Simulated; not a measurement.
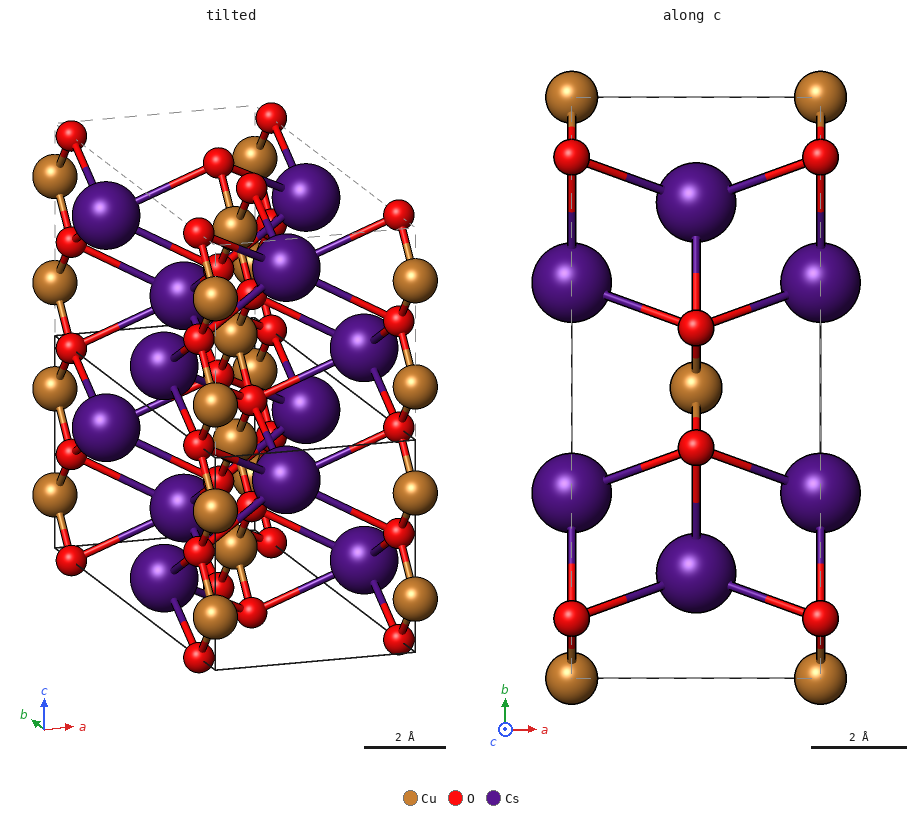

View slightly off an axis and along the c axis, drawn as a ball-and-stick model. The picture spans 1×1×2 cells, one conventional unit cell being drawn with solid lines.

CsCuO₂, space group Cmcm (No. 63), a = 5.27 Å, b = 12.30 Å, c = 5.48 Å, α = 90.00°, β = 90.00°, γ = 90.00°.

Run with an electronic-structure code, DFT, PAW plane waves, r2SCAN+U and these settings: plane-wave cutoff 500 eV, k-points about 0.32 Å⁻¹ apart, Gaussian smearing of 0.05 eV, U_eff = 5.74 eV on Cu d, collinear spins.

Question: What is the band gap, if any?

Answer: A semiconductor at this level, with a gap of 1.44 eV on the k-mesh (the true edges may lie between mesh points, so the gap can be somewhat smaller).

Question: Would the cell expand or shrink if it could?

Answer: The computed pressure is -2.3 GPa (stretched: it would shrink). The stress isn't hydrostatic: its largest component is 4.1 GPa in size.

The structure is a structure as deposited in the Crystallography Open Database, scaled to 102.6 % of the listed volume; no relaxation was done. It was run through an electronic-structure code as a DFT input.

At this level of theory the cell isn't at rest (forces up to 0.9 eV/Å), so its distances can differ from those at equilibrium, the more so the softer the solid.

The run behind this (8 atoms in its input) took 3.8 min (wall time) on one thread (processor not recorded). The program was a development build.
